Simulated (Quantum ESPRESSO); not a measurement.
Molecular dynamics of Al$_{2}$O$_{3}$ (part 1 of 3)

System: Al$_{2}$O$_{3}$ (5 atoms in the cell).
Method: Kohn-Sham DFT of a periodic cell, PBE with rVV10, PseudoDojo 0.5 SR PBE stringent, no spin polarisation (Quantum ESPRESSO 7.5).

The structure derives from a Materials Project entry.

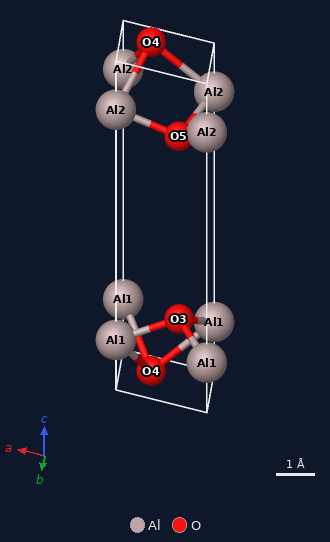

The starting structure (ball-and-stick view of the cell of the calculation, seen at an oblique angle; atoms are numbered from 1 in the order of the input). An atom can appear more than once, as a periodic image.

## Results in brief

- outcome: finished
- mean temperature over the second half: 278 K
- trajectory: 20 frames kept, 36.767 fs
- space group of the start (tolerance 0.01 Å): P1 (1)
- electrons treated: 24
- potential energy (free energy of the electrons) (last step): −1485.2137 eV
- Fermi energy (last step): 3.267 eV
- gap on the k-point mesh (last step): 5.45 eV
- final volume (last step): 67.27 Å³
- largest force (length of the vector) (last step): 1.869 eV/Å
- hardware: 1 thread of Intel Xeon @ 2.90GHz (Ice Lake), 16 GiB of memory available, shared host
- wall time: 2.6 min
- peak memory: 0.19 GiB

## Remarks

Settings noted for this run: k set to [4, 4, 1] (from [5, 5, 1]); kshift set to [1, 1, 1]. Further notes kept with the run: rVV10 parameter b fitted to another functional. Points of doubt noted for this run: coarse mesh; rvv10 parameter b fitted to another functional. The mesh needn't hold the band edges, so the true gap of this method can differ. The k-point mesh may be coarse for a cell of this size, so the results may not be converged. So short a trajectory is not equilibrated.

## Input
```
&CONTROL
  calculation = 'md'
  prefix = 'pwscf'
  outdir = './tmp'
  pseudo_dir = './pseudo'
  tprnfor = .true.
  disk_io = 'low'
  nstep = 20
  dt = 40
/
&SYSTEM
  ibrav = 0
  nat = 5
  ntyp = 2
  ecutwfc = 92
  nbnd = 19
  input_dft = 'sla+pw+pbx+pbc+vv10'
  occupations = 'smearing'
  smearing = 'mv'
  degauss = 0.00734986
  nosym = .true.
/
&ELECTRONS
  conv_thr = 1d-08
  electron_maxstep = 120
  mixing_beta = 0.5
/
&IONS
  ion_temperature = 'rescaling'
  tempw = 300
  nraise = 5
  pot_extrapolation = 'second_order'
  wfc_extrapolation = 'second_order'
/
ATOMIC_SPECIES
Al    26.9815 Al.upf
O     15.9990 O.upf
CELL_PARAMETERS angstrom
   2.8843249500    0.0000000000    0.0000000000
  -1.4421624700    2.4978986800    0.0000000000
   0.0000000000    0.0000000000    9.3367544600
ATOMIC_POSITIONS angstrom
Al    -1.4289734760    2.4833137743    1.4142013179
Al    -1.4289734760    2.4833137743    7.9500726657
O     -0.0087926738    1.6749890654    2.0665453198
O      1.4333698284    0.8423561555    9.3275812855
O     -0.0087926738    1.6749890654    7.2518627911
K_POINTS automatic
4 4 1 1 1 1
```

Command:
```bash
OMP_NUM_THREADS=1 pw.x -in pw.in > pw.out
```

## Log
```
This program is part of the open-source Quantum ESPRESSO suite
     for quantum simulation of materials; please cite
         "P. Giannozzi et al., J. Phys.:Condens. Matter 21 395502 (2009);
         "P. Giannozzi et al., J. Phys.:Condens. Matter 29 465901 (2017);
         "P. Giannozzi et al., J. Chem. Phys. 152 154105 (2020);
          URL
     in publications or presentations arising from this work. More details at

     IMPORTANT: XC functional enforced from input :
     Exchange-correlation= SLA+PW+PBX+PBC+VV10
                           (   1   4   3   4  26   0   0)
     Any further DFT definition will be discarded
     Please, verify this is what you really want

     G-vector sticks info
     --------------------
     sticks:   dense  smooth     PW     G-vecs:    dense   smooth      PW
     Sum         745     745    223                54143    54143    8753

     Using Slab Decomposition

     bravais-lattice index     =            0
     lattice parameter (alat)  =       5.4506  a.u.
     unit-cell volume          =     453.9537 (a.u.)^3
     number of atoms/cell      =            5
     number of atomic types    =            2
     number of electrons       =        24.00
     number of Kohn-Sham states=           19
     kinetic-energy cutoff     =      92.0000  Ry
     charge density cutoff     =     368.0000  Ry
     scf convergence threshold =      1.0E-08
     mixing beta               =       0.5000
     number of iterations used =            8  plain     mixing
     energy convergence thresh.=      0.0E+00
     force convergence thresh. =      0.0E+00
     Exchange-correlation= SLA+PW+PBX+PBC+VV10
                           (   1   4   3   4  26   0   0)
     nstep                     =           20

     celldm(1)=   5.450584  celldm(2)=   0.000000  celldm(3)=   0.000000
     celldm(4)=   0.000000  celldm(5)=   0.000000  celldm(6)=   0.000000

     crystal axes: (cart. coord. in units of alat)
               a(1) = (   1.000000   0.000000   0.000000 )
               a(2) = (  -0.500000   0.866025   0.000000 )
               a(3) = (   0.000000   0.000000   3.237067 )

     reciprocal axes: (cart. coord. in units 2 pi/alat)
               b(1) = (  1.000000  0.577350 -0.000000 )
               b(2) = (  0.000000  1.154701  0.000000 )
               b(3) = (  0.000000 -0.000000  0.308922 )

     PseudoPot. # 1 for Al read from file:
     Al.upf
     Pseudo is Norm-conserving + core correction, Zval =  3.0
     Generated using ONCVPSP code by D. R. Hamann
     Using radial grid of 1876 points,  6 beta functions with:
                l(1) =   0
                l(2) =   0
                l(3) =   1
                l(4) =   1
                l(5) =   2
                l(6) =   2

     PseudoPot. # 2 for O  read from file:
     O.upf
     Pseudo is Norm-conserving + core correction, Zval =  6.0
     Generated using ONCVPSP code by D. R. Hamann
     Using radial grid of  936 points,  5 beta functions with:
                l(1) =   0
                l(2) =   0
                l(3) =   1
                l(4) =   1
                l(5) =   2

     atomic species   valence    mass     pseudopotential
     Al                3.00    26.98150     Al( 1.00)
     O                 6.00    15.99900     O ( 1.00)

     No symmetry found

   Cartesian axes

     site n.     atom                  positions (alat units)
         1        Al     tau(   1) = (  -0.4954274   0.8609688   0.4903058  )
         2        Al     tau(   2) = (  -0.4954274   0.8609688   2.7563027  )
         3        O      tau(   3) = (  -0.0030484   0.5807213   0.7164745  )
         4        O      tau(   4) = (   0.4969516   0.2920462   3.2338871  )
         5        O      tau(   5) = (  -0.0030484   0.5807213   2.5142322  )

     number of k points=     8  Marzari-Vanderbilt smearing, width (Ry)=  0.0073
                       cart. coord. in units 2pi/alat
        k(    1) = (   0.1250000   0.2165064  -0.1544608), wk =   0.2500000
        k(    2) = (   0.1250000   0.5051815  -0.1544608), wk =   0.2500000
        k(    3) = (   0.1250000  -0.3608439  -0.1544608), wk =   0.2500000
        k(    4) = (   0.1250000  -0.0721688  -0.1544608), wk =   0.2500000
        k(    5) = (   0.3750000   0.3608439  -0.1544608), wk =   0.2500000
        k(    6) = (   0.3750000   0.6495191  -0.1544608), wk =   0.2500000
        k(    7) = (   0.3750000  -0.2165064  -0.1544608), wk =   0.2500000
        k(    8) = (   0.3750000   0.0721688  -0.1544608), wk =   0.2500000

     Dense  grid:    54143 G-vectors     FFT dimensions: (  36,  36, 108)

     Initial potential from superposition of free atoms

     starting charge      23.9951, renormalised to      24.0000

Carrying out rVV10 run using the following parameters:
Nqs =      20    Nr_points =    1024   r_max =   100.000
b_value =  6.30000    beta =  0.00901
     q_mesh =  0.00010000  0.00030000  0.00058939  0.00100810
               0.00161396  0.00249058  0.00375900  0.00559430
               0.00824984  0.01209221  0.01765183  0.02569619
               0.03733578  0.05417739  0.07854596  0.11380545
               0.16482331  0.23864234  0.34545298  0.50000000

Gradients computed in Reciprocal space

     Starting wfcs are   20 randomized atomic wfcs

     Self-consistent Calculation

     iteration #  1     ecut=    92.00 Ry     beta= 0.50
     Davidson diagonalization with overlap
     ethr =  1.00E-02,  avg # of iterations =  6.6

     total energy              =    -108.85557744 Ry
     estimated scf accuracy    <       1.07543706 Ry

     iteration #  2     ecut=    92.00 Ry     beta= 0.50
     Davidson diagonalization with overlap
     ethr =  4.48E-03,  avg # of iterations =  2.0

     total energy              =    -109.15080813 Ry
     estimated scf accuracy    <       0.15015102 Ry

     iteration #  3     ecut=    92.00 Ry     beta= 0.50
     Davidson diagonalization with overlap
     ethr =  6.26E-04,  avg # of iterations =  2.9

     total energy              =    -109.17275442 Ry
     estimated scf accuracy    <       0.01180485 Ry

     iteration #  4     ecut=    92.00 Ry     beta= 0.50
     Davidson diagonalization with overlap
     ethr =  4.92E-05,  avg # of iterations =  4.5

     total energy              =    -109.17451627 Ry
     estimated scf accuracy    <       0.00376434 Ry

     iteration #  5     ecut=    92.00 Ry     beta= 0.50
     Davidson diagonalization with overlap
     ethr =  1.57E-05,  avg # of iterations =  3.0

     total energy              =    -109.17495596 Ry
     estimated scf accuracy    <       0.00026645 Ry

     iteration #  6     ecut=    92.00 Ry     beta= 0.50
     Davidson diagonalization with overlap
     ethr =  1.11E-06,  avg # of iterations =  6.5

     total energy              =    -109.17500386 Ry
     estimated scf accuracy    <       0.00001228 Ry

     iteration #  7     ecut=    92.00 Ry     beta= 0.50
     Davidson diagonalization with overlap
     ethr =  5.12E-08,  avg # of iterations =  2.0

     total energy              =    -109.17500777 Ry
     estimated scf accuracy    <       0.00000223 Ry

     iteration #  8     ecut=    92.00 Ry     beta= 0.50
     Davidson diagonalization with overlap
     ethr =  9.29E-09,  avg # of iterations =  1.4

     total energy              =    -109.17500773 Ry
     estimated scf accuracy    <       0.00000059 Ry

     iteration #  9     ecut=    92.00 Ry     beta= 0.50
     Davidson diagonalization with overlap
     ethr =  2.44E-09,  avg # of iterations =  2.0

     total energy              =    -109.17500789 Ry
     estimated scf accuracy    <       0.00000006 Ry

     iteration # 10     ecut=    92.00 Ry     beta= 0.50
     Davidson diagonalization with overlap
     ethr =  2.49E-10,  avg # of iterations =  2.0

     End of self-consistent calculation

          k = 0.1250 0.2165-0.1545 (  6774 PWs)   bands (ev):

   -16.3095 -15.3735 -14.3763  -2.9638  -1.6358  -1.1834  -0.5810  -0.2013
     0.2812   0.9509   1.0485   1.8610   8.6432   9.4691  11.2727  12.1171
    13.7987  14.0136  14.5392

          k = 0.1250 0.5052-0.1545 (  6754 PWs)   bands (ev):

   -15.1596 -14.7113 -14.2548  -3.9342  -3.6484  -2.3196  -1.2149  -0.8467
    -0.0797   0.3303   1.1174   1.6108  10.1114  11.0324  11.5831  12.4797
    13.7941  14.4343  14.9713

          k = 0.1250-0.3608-0.1545 (  6754 PWs)   bands (ev):

   -15.7219 -14.9921 -14.2564  -3.2879  -2.8826  -1.9649  -0.9135  -0.6695
    -0.1536   0.5690   1.2622   1.6782   9.7331  10.6012  11.9043  12.0717
    13.4436  13.8379  14.4613

          k = 0.1250-0.0722-0.1545 (  6808 PWs)   bands (ev):

   -16.6583 -15.6237 -14.4898  -3.0371  -0.8023  -0.3126   0.0816   0.1221
     0.6571   0.9444   1.3049   1.7942   7.5274   8.7884  10.3633  11.4465
    14.2112  14.8354  15.3926

          k = 0.3750 0.3608-0.1545 (  6754 PWs)   bands (ev):

   -15.1597 -14.7118 -14.2552  -3.9293  -3.6473  -2.3261  -1.2053  -0.8460
    -0.0709   0.3407   1.1156   1.6133  10.0994  11.0108  11.5598  12.4847
    13.7941  14.4193  14.9608

          k = 0.3750 0.6495-0.1545 (  6772 PWs)   bands (ev):

   -14.8973 -14.6190 -14.2549  -3.7208  -3.3820  -2.1932  -1.9555  -1.7964
    -0.6204   0.3591   0.8845   1.8425  11.0278  11.4120  12.2900  13.4575
    14.2183  14.7437  14.8431

          k = 0.3750-0.2165-0.1545 (  6764 PWs)   bands (ev):

   -15.4992 -14.8727 -14.2557  -3.7184  -3.4516  -2.1339  -0.7698  -0.6000
     0.0984   0.9781   1.0926   1.4891   9.4644  10.5180  11.2019  12.0534
    13.5132  13.8941  14.8010

          k = 0.3750 0.0722-0.1545 (  6754 PWs)   bands (ev):

   -15.7221 -14.9921 -14.2572  -3.2932  -2.8666  -1.9742  -0.9215  -0.6594
    -0.1353   0.5761   1.2671   1.6758   9.7245  10.5884  11.8827  12.0625
    13.4277  13.8439  14.4396

     the Fermi energy is     3.6235 ev

!    total energy              =    -109.17500790 Ry
     estimated scf accuracy    <          2.9E-09 Ry
     smearing contrib. (-TS)   =       0.00000000 Ry
     internal energy E=F+TS    =    -109.17500790 Ry

     convergence has been achieved in  10 iterations

     Forces acting on atoms (cartesian axes, Ry/au):

     atom    1 type  1   force =    -0.01625213    0.01604720   -0.01801476
     atom    2 type  1   force =    -0.01460621    0.01445049   -0.01387978
     atom    3 type  2   force =     0.01642563   -0.01634224    0.01035868
     atom    4 type  2   force =    -0.00016968    0.00037239    0.01041843
     atom    5 type  2   force =     0.01460238   -0.01452784    0.01111743

     Total force =     0.052552     Total SCF correction =     0.000106

     Molecular Dynamics Calculation

     Starting temperature  =   300.00 K

     temperature is controlled by velocity rescaling (rescaling)

     mass Al               =    26.98
     mass O                =    16.00
     Time step             =    40.00 a.u.,  1.9351 femto-seconds

     Entering Dynamics:    iteration =     1
                           time      =   0.0019 pico-seconds

ATOMIC_POSITIONS (angstrom)
Al              -1.4232820309        2.4874346128        1.4133633921
Al              -1.4351586491        2.4919817265        7.9495654152
O               -0.0079064762        1.6708343859        2.0587508184
O                1.4240715343        0.8337393369        9.3339226835
O                0.0004520699        1.6661929182        7.2555844659

     kinetic energy (Ekin) =           0.01140052 Ry
     temperature           =         300.00000000 K
     Ekin + Etot (const)   =        -109.16360738 Ry

     Linear momentum :    0.0000000000    0.0000000000   -0.0000000000

     NEW-OLD atomic charge density approx. for the potential

     Self-consistent Calculation

[... 55 further cycles ...]
     iteration #  3     ecut=    92.00 Ry     beta= 0.50
     Davidson diagonalization with overlap
     ethr =  5.75E-10,  avg # of iterations =  2.0

     End of self-consistent calculation

          k = 0.1250 0.2165-0.1545 (  6774 PWs)   bands (ev):

   -16.6529 -15.3411 -14.4986  -3.2105  -2.0977  -1.1544  -0.6601  -0.1722
     0.2542   0.6650   1.1465   1.8001   8.3630   9.5673  11.2111  11.8599
    13.7208  14.0422  14.3386

          k = 0.1250 0.5052-0.1545 (  6754 PWs)   bands (ev):

   -15.4544 -14.8075 -14.3473  -3.9384  -3.8484  -2.6048  -1.4390  -0.8095
    -0.1001   0.1898   0.9484   1.6754   9.3592  10.8864  11.4386  12.6707
    14.3449  14.5807  14.8162

          k = 0.1250-0.3608-0.1545 (  6754 PWs)   bands (ev):

   -16.0362 -14.9818 -14.4291  -3.5414  -2.9261  -1.9925  -1.1081  -0.7386
    -0.2258   0.3174   1.3241   1.5816   9.1823  10.5953  11.5900  12.2529
    13.5147  13.9083  14.0315

          k = 0.1250-0.0722-0.1545 (  6808 PWs)   bands (ev):

   -16.9981 -15.5849 -14.6230  -3.3027  -1.0739  -0.2824  -0.0256   0.2268
     0.4695   0.7265   1.2309   1.7760   7.2495   8.8771  10.3272  11.3608
    14.2535  14.6450  14.9134

          k = 0.3750 0.3608-0.1545 (  6754 PWs)   bands (ev):

   -15.5874 -14.7247 -14.2004  -4.6912  -3.6572  -2.1554  -1.4010  -1.2403
    -0.1999   0.2820   1.3210   1.5846  10.1907  10.7554  11.7786  12.5426
    13.6608  13.8420  15.0008

          k = 0.3750 0.6495-0.1545 (  6772 PWs)   bands (ev):

   -15.2609 -14.6892 -14.2649  -4.1006  -3.5364  -2.6044  -1.8707  -1.7798
    -0.7679   0.1606   0.9620   1.8394  10.6922  11.3571  12.3553  13.2820
    14.0772  14.4106  15.0187

          k = 0.3750-0.2165-0.1545 (  6764 PWs)   bands (ev):

   -15.8325 -14.8588 -14.3819  -3.9930  -3.6874  -2.2289  -0.8518  -0.7313
     0.0656   0.5519   1.2570   1.4967   9.0471  10.6043  11.1724  12.1583
    13.4004  13.9557  14.5468

          k = 0.3750 0.0722-0.1545 (  6754 PWs)   bands (ev):

   -16.0926 -14.9703 -14.3056  -3.7472  -3.2804  -1.9713  -1.2312  -0.6167
    -0.1015   0.5294   1.1965   1.7098   9.6804  10.7824  11.6058  12.0540
    13.2531  13.7790  14.4906

     the Fermi energy is     3.2624 ev

!    total energy              =    -109.16529545 Ry
     estimated scf accuracy    <          4.3E-09 Ry
     smearing contrib. (-TS)   =       0.00000000 Ry
     internal energy E=F+TS    =    -109.16529545 Ry

     convergence has been achieved in   3 iterations

     Forces acting on atoms (cartesian axes, Ry/au):

     atom    1 type  1   force =     0.01631431   -0.00412792    0.05985448
     atom    2 type  1   force =    -0.01112514    0.01736900   -0.02482607
     atom    3 type  2   force =    -0.02774981   -0.00759445   -0.02116063
     atom    4 type  2   force =     0.01883565    0.02759305   -0.00671292
     atom    5 type  2   force =     0.00372500   -0.03323968   -0.00715486

     Total force =     0.092272     Total SCF correction =     0.000109

     Entering Dynamics:    iteration =    17
                           time      =   0.0329 pico-seconds

ATOMIC_POSITIONS (angstrom)
Al              -1.3725815764        2.5063254650        1.3578159447
Al              -1.4598836457        2.5296553165        7.9696627166
O                0.0972490908        1.6759238358        2.0759311828
O                1.3232541994        0.6667241041        9.3313816735
O               -0.0476924512        1.7327256456        7.3007299801

     kinetic energy (Ekin) =           0.01055027 Ry
     temperature           =         277.62608445 K
     Ekin + Etot (const)   =        -109.15474517 Ry

     Linear momentum :    0.0000000000    0.0000000000    0.0000000000

     second order wave-functions extrapolation
     second order charge density extrapolation

     Self-consistent Calculation

     iteration #  1     ecut=    92.00 Ry     beta= 0.50
     Davidson diagonalization with overlap
     ethr =  1.00E-06,  avg # of iterations =  4.2

     Threshold (ethr) on eigenvalues was too large:
     Diagonalizing with lowered threshold

     Davidson diagonalization with overlap
     ethr =  2.16E-09,  avg # of iterations =  3.9

     total energy              =    -109.16385103 Ry
     estimated scf accuracy    <       0.00000050 Ry

     iteration #  2     ecut=    92.00 Ry     beta= 0.50
     Davidson diagonalization with overlap
     ethr =  2.07E-09,  avg # of iterations =  2.0

     total energy              =    -109.16385118 Ry
     estimated scf accuracy    <       0.00000028 Ry

     iteration #  3     ecut=    92.00 Ry     beta= 0.50
     Davidson diagonalization with overlap
     ethr =  1.16E-09,  avg # of iterations =  2.0

     End of self-consistent calculation

          k = 0.1250 0.2165-0.1545 (  6774 PWs)   bands (ev):

   -16.6404 -15.3216 -14.5252  -3.2066  -2.0881  -1.0961  -0.6751  -0.1575
     0.2587   0.6203   1.1331   1.7957   8.3611   9.5696  11.2230  11.8449
    13.7199  14.0396  14.3395

          k = 0.1250 0.5052-0.1545 (  6754 PWs)   bands (ev):

   -15.4416 -14.7383 -14.4262  -3.9186  -3.8202  -2.6205  -1.4326  -0.7832
    -0.0721   0.1231   0.9573   1.6571   9.3500  10.8895  11.4101  12.6909
    14.3566  14.6141  14.8189

          k = 0.1250-0.3608-0.1545 (  6754 PWs)   bands (ev):

   -16.0239 -14.9436 -14.4748  -3.5309  -2.8998  -1.9911  -1.1012  -0.7350
    -0.1901   0.2562   1.3694   1.5368   9.1780  10.5957  11.5694  12.2422
    13.5027  13.9146  14.0756

          k = 0.1250-0.0722-0.1545 (  6808 PWs)   bands (ev):

   -16.9861 -15.5696 -14.6438  -3.2973  -1.0626  -0.2508  -0.0087   0.1890
     0.5260   0.6765   1.2340   1.7660   7.2513   8.8795  10.3262  11.3392
    14.2631  14.6292  14.9023

          k = 0.3750 0.3608-0.1545 (  6754 PWs)   bands (ev):

   -15.5759 -14.6766 -14.2545  -4.6801  -3.6443  -2.1568  -1.3913  -1.2341
    -0.1835   0.2450   1.3729   1.5355  10.1963  10.7408  11.8104  12.5245
    13.6242  13.8428  15.0024

          k = 0.3750 0.6495-0.1545 (  6772 PWs)   bands (ev):
```
